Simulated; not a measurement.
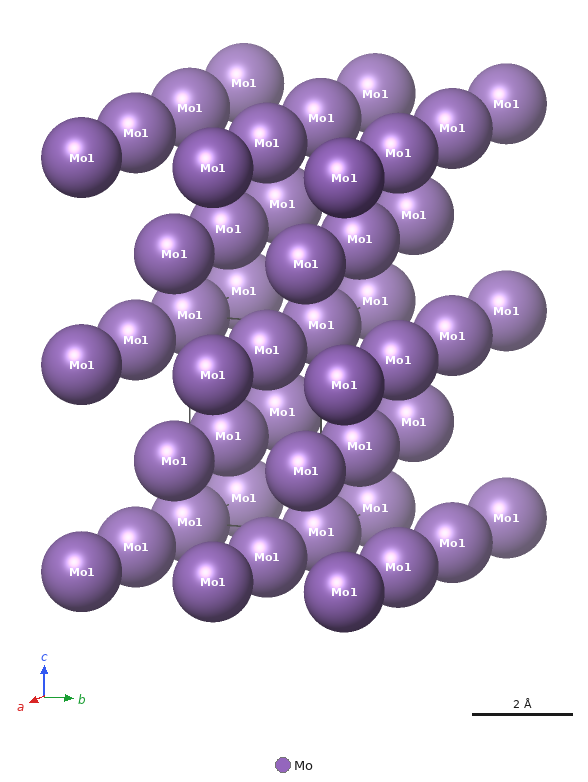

Figure 1. The input geometry (spheres-only view of the cell 2 times as large as that of the calculation, set on its symmetry axes, repeated 3 × 2 × 2, seen slightly off an axis; atoms are numbered from 1 in the order of the input).

Run report: Mo, single-point calculation

The run: single-point calculation of Mo (I4/mmm, 1 atom in the cell). Method and program: DFT, r2SCAN, plane waves, PAW.

The structure derives from an entry of the Crystallography Open Database. The run did not end well. Figures and captions count atoms from 1; the log counts them from 0 in places.

Input
```yaml
crystal:
  lattice:
    - [0.0, 2.015, 2.11575]
    - [2.015, 0.0, 2.11575]
    - [2.015, 2.015, 0.0]
  atoms:
    - { symbol: Mo, position: [0.0, 0.0, 0.0] }
  symmetry: { detect: false }
basis:
  ecutwfc: 500
  ecutrho_ratio: 8
kpoints:
  mp_grid: { grid: [20, 20, 20] }
hamiltonian:
  xc: r2scan
scf:
  occupations: { method: gaussian, width: 0.15 }
output:
  forces: true
  eigenvalues: true
  stress: true
```

Launched with:
```bash
dft run input.yaml --threads 1 --pin off --max-ram 1228MiB --backend cpu --events-out ev --progress --plain --runs-dir out
```

What the program printed
```
Engine: dft, x86_64-unknown-linux-gnu
Pseudopotentials: kind: paw
Pseudopotential: Mo, paw, valence charge 14, recommended cutoff 500 eV (meta_gga), Mo.paw
Functional definition: r2SCAN
  parameter k0 = 0.174
  parameter k1 = 0.065
  parameter a1 = 4.9479
  exchange = r2scan_x(k0 = k0, k1 = k1, a1 = a1)
  correlation = r2scan_c
Crystal: 1 atoms, lattice volume = 17.181 Å³
Basis set: ecut = 500 eV, 427 PW (Γ), exchange–correlation on 128×128×120 points (64 copies of the dense FFT grid, shifted against one another)
Bands: 11, of which v1, the nominal top of the filled ones, is band 7 counted from 1 (6 counted from 0)
Symmetry: 1 space group operations
k-points: 4004 of 8000 (time reversal used)
Non-local potential: Mo, projectors of the file, l = 0: 3, l = 1: 2, l = 2: 2, l = 3: 1
PAW form: soft (Blöchl's): semilocal exchange-correlation on the pseudo side does not see the compensation charge
PAW frozen core: Mo, regenerated for the run's functional (the file was generated under x = pbe(κ = 0.804, μ = 0.2195149727645171), c = pbe(β = 0.06672455060314922))
PAW one-centre angular grid: Mo, 590 points (default); XC on 160 Gauss nodes
Initial density: superposition of atomic densities (neutral atoms: chi_scale 0, normalization atom), corrected by the library's trained network
Initial wavefunctions: pseudopotential atomic-orbital guess
Functional: x = r2scan, c = r2scan; τ floored in thin density (d = 2e-4 eV/Å³)
SCF iter   1: F=—  HF=-4967.058534 eV  |F-HF|=—  |Δ(HF+E_count)|=         —  Δρ=8.97e-3  dr2=6.57e-3  dr2_τ=1.55e-2  ethr=1.77e-3  ⟨swp⟩=5.0  Hψ=267316  notcnv=0
preconditioner: auto → none  [metal: Δε(μ)=0.007 eV  Ē_g=7.751 eV  σ=0.150 eV  W_gap=0.03  n_scr=0 (ndim 8)  ℏωp=21.9 eV  f_vac=0.000  D(μ)=1.40/eV (n_scr^D=14)]
Error: SIGTERM received: cancelled by the caller after 1 completed SCF iterations
```

What the run reported

| quantity | value |
| --- | --- |
| outcome | stopped at the time limit |
| space group (tolerance 0.01 Å) | I4/mmm (139) |
| hardware | 1 thread of an x86-64 CPU, shared host |
| wall time | 19 s |
| peak memory | 1.2 GiB |

What went wrong

Settings chosen away from the usual ones: basis.ecutrho_ratio set to 8; crystal.symmetry set to {"detect": false}. The run was cut off by its time limit, so the output is incomplete.
